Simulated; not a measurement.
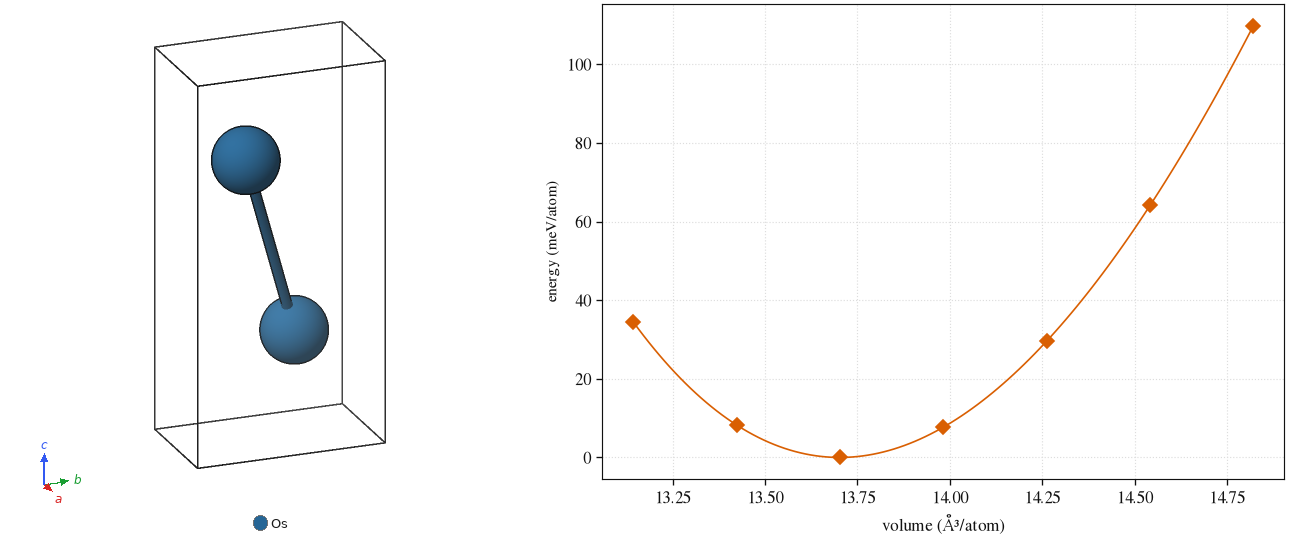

The picture above shows the energy against volume for Os, space group P6_3/mmc (No. 194). The conventional cell is drawn beside the plot.

Structure:
```yaml
crystal:
  lattice:
    - [2.73410, 0.00000, 0.00000]
    - [-1.36705, 2.36780, 0.00000]
    - [0.00000, 0.00000, 4.31970]
  atoms:
    - { symbol: Os, position: [0.66667, 0.33333, 0.75000] }
    - { symbol: Os, position: [0.33333, 0.66667, 0.25000] }
```

Method: all-electron LAPW DFT, no spin polarisation; energies at scaled volumes of the given cell, shape and fractions fixed, counted from the fit's minimum, third-order Birch-Murnaghan fit. Level: LDA.

- k mesh: 11×11×6
- occupations: Fermi–Dirac
- smearing width: 0.05 eV
- potentials: all electron LAPW, scalar relativistic
- program settings: basis error eV/atom 0.001

From this curve and the settings, what does the calculation give for the pressure at the same points?

The pressure falls from 20.56 GPa at volume 13.14 Å³/atom to −29.13 GPa at 14.82 Å³/atom, and changes sign near 13.70 Å³/atom.

```tsv
volume (Å³/atom)	pressure (GPa)
13.14	20.56
13.42	9.67
13.70	-0.02
13.98	-8.64
14.26	-16.30
14.54	-23.10
14.82	-29.13
```

Keep in mind: the atomic fractions, and in a volume scan the shape, are frozen while scaling, which makes layered, chain and framework solids too stiff.

Time and hardware: the LDA equation of state behind this (2 atoms in its input) took 2.9 min of wall time on one thread of Arm Neoverse V2. The host was shared with other jobs. The program was a development build.
